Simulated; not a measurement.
Structure data:

```
W N
1.0
     2.89000    0.00000    0.00000
    -1.44500    2.50281    0.00000
     0.00000    0.00000    2.83000
W N
1 1
Direct
  0.00000 0.00000 0.00000
  0.66667 0.33333 0.50000
```

Q: Describe what this structure looks like.

A: The material is WN. The structure has P-6m2 (No. 187) symmetry and a primitive hexagonal lattice. It adopts the structure known as tungsten carbide (WC) type. The cell has 2 atoms, namely 1 W, 1 N. Around each W lie eight W and six N (2.83 to 2.89 Å to W, 2.19 Å to N). The coordination shell of N holds six W in a trigonal prismatic arrangement at 2.19 Å. The bonds build a three-dimensional framework.

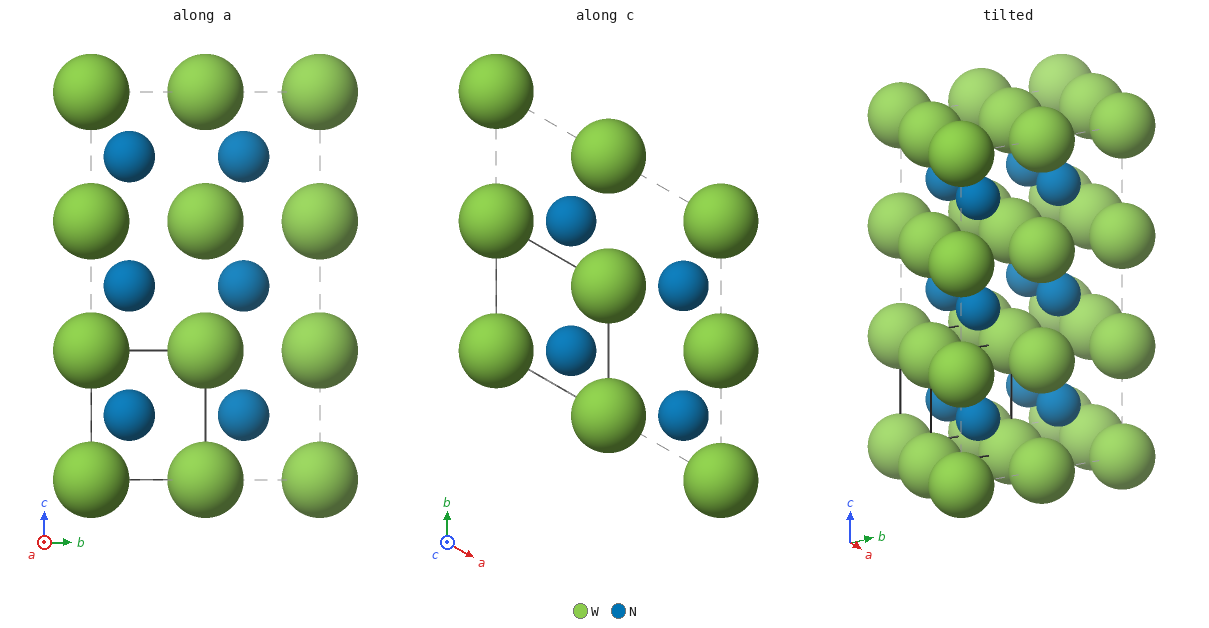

A spheres-only rendering, viewed along the a axis, along the c axis and slightly off an axis. 2×2×3 cells are drawn; the solid outline is the conventional unit cell. Colours: tungsten green, nitrogen blue.

The structure was taken from a structure as deposited in the Crystallography Open Database. Earlier steps of the study may have refined or changed the cell and positions. The program was used for an electronic-structure calculation on it.

At this level of theory the cell isn't at rest (compressed, at 5 GPa), so its distances can differ from those at equilibrium, the more so the softer the solid.

Run time: a run of the PBE single point behind this (2 atoms in its input) took 0.57 s of wall time on 4 threads of Arm Neoverse V1. Launch command: `dft run input.yaml --threads 4 --pin off --max-ram 5120MiB --backend cpu --events-out ev --progress --plain --runs-dir out`. The host was shared, so the time is rough. The program was a development build.
